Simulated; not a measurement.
Input

```
crystal:
  lattice:
    - [0.0, 3.020587951, 3.020587951]
    - [3.020587951, 0.0, 3.020587951]
    - [3.020587951, 3.020587951, 0.0]
  atoms:
    - { symbol: Mn, position: [0.75, 0.75, 0.75], spin: -1.2 }
    - { symbol: Mn, position: [0.25, 0.25, 0.25], spin: -1.2 }
    - { symbol: Mn, position: [0.5, 0.5, 0.5], spin: 3.4 }
    - { symbol: Sn, position: [0.0, 0.0, 0.0] }
basis:
  ecutwfc: 420
kpoints:
  mp_grid: { grid: [14, 14, 14] }
hamiltonian:
  xc: pbe
scf:
  occupations: { method: gaussian, width: 0.1 }
output:
  forces: true
  stress: true
  eigenvalues: true
  populations: true
  write_density: true
  write_potential: true
  elf: true
  volumetric_format: npy
magnetization:
  spin_polarized: true
relax:
  adjacent_minimum: "off"
  f_tol: 0.01
  max_steps: 80
  cell: { stress_tol: 0.05 }
```

Launched as:

```sh
dft run input.yaml --threads 1 --pin off --max-ram 2560MiB --backend cpu --events-out ev --progress --plain --runs-dir out
```

Below, planes, directions and counts refer to the conventional cell (a = 6.04 Å, b = 6.04 Å, c = 6.04 Å, α = 90.00°, β = 90.00°, γ = 90.00°).

The fields are those of the run's last geometry, not of the input's.

Space group Fm-3m; a structure taken from a database or generated by program, which may or may not match a known phase; spin-polarised.

Method: DFT PBE, scalar-relativistic, plane waves, PAW.

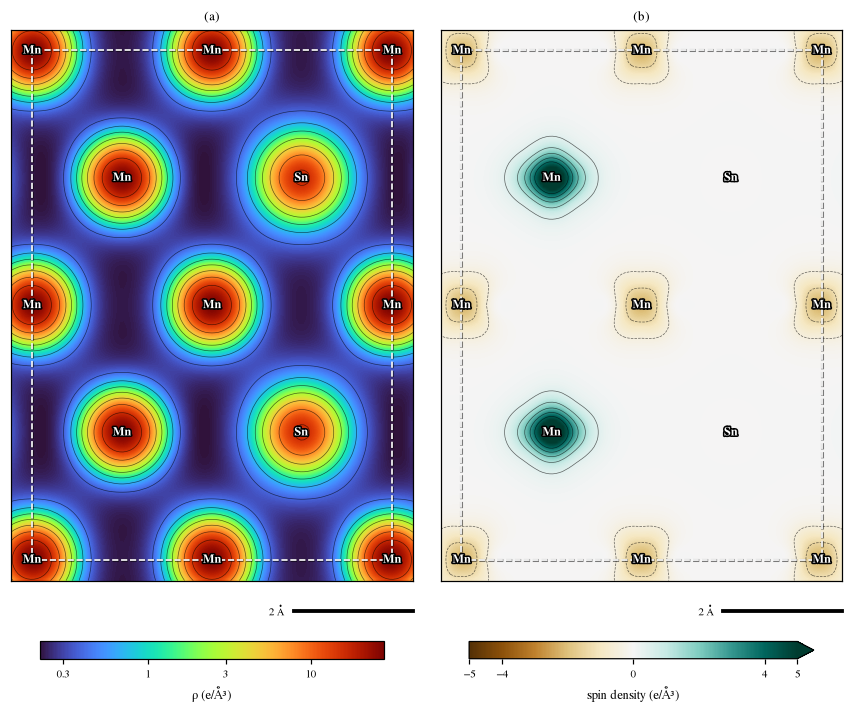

Mn3Sn. (a) valence pseudo-density; (b) spin density on the (011) plane of the conventional cell.

The density is the valence pseudo-density of a PAW calculation; it isn't the true density close to the nuclei.

> What do the fields say about this system?

The plane passes through Mn and Sn nuclei. Mn–Mn (2.61 Å): ρ at the midpoint is about 0.3 e/Å³. Mn–Sn (2.61 Å): the density is about 0.33 e/Å³ at the midpoint. Between the atoms the lowest density in this plane is 0.21 e/Å³. The largest spin moments sit on Mn: +3.1 μB (×4) and −1.1 μB (×8) in one cell of 16 atoms: ferrimagnetic (opposed moments on unlike sites) in this solution. The cell of the calculation (4 atoms) carries 1.0 μB of net spin moment.

> Does the calculation give a band gap?

It is gapless in this calculation (a metal or semimetal).

Time and hardware: a run of the PBE cell relaxation behind this (4 atoms in its input) took 2 min of wall time on one thread of Intel Xeon Platinum 8259CL (Skylake/Cascade Lake), with a peak memory of 0.7 GiB. The host was shared, and the program was a development build.
